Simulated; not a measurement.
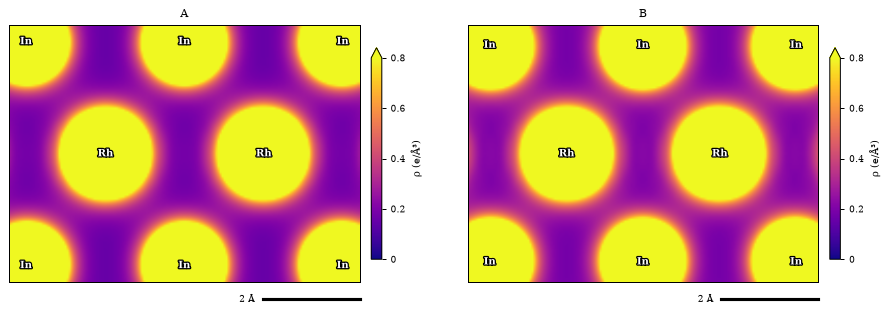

InRh. The valence charge density (pseudo) of two cells that differ in size, on the (011) plane of each (indices in the axes of the calculation cell), at one length scale and on one colour scale: A has 17.3 Å³ an atom and B 15.7.

Level of theory: Kohn-Sham DFT of a periodic cell, PBEsol, built-in PAW.

The density is the valence pseudo-density of a PAW calculation; it isn't the true density close to the nuclei.

Q: What does the compression do to the bonding and the properties?

A: From the larger cell to the smaller, the shortest In–Rh contact goes from 2.82 to 2.73 Å, and the density at its midpoint from 0.27 to 0.32 e/Å³; the pressure goes from −10 to 6 GPa.

Time and hardware: two timed runs behind this (PBEsol single point; inputs of 2 atoms) took 0.99 s of wall time each, on 2 threads of Intel Xeon Platinum 8375C (Ice Lake). The hosts were shared with other jobs. The program was a development build.
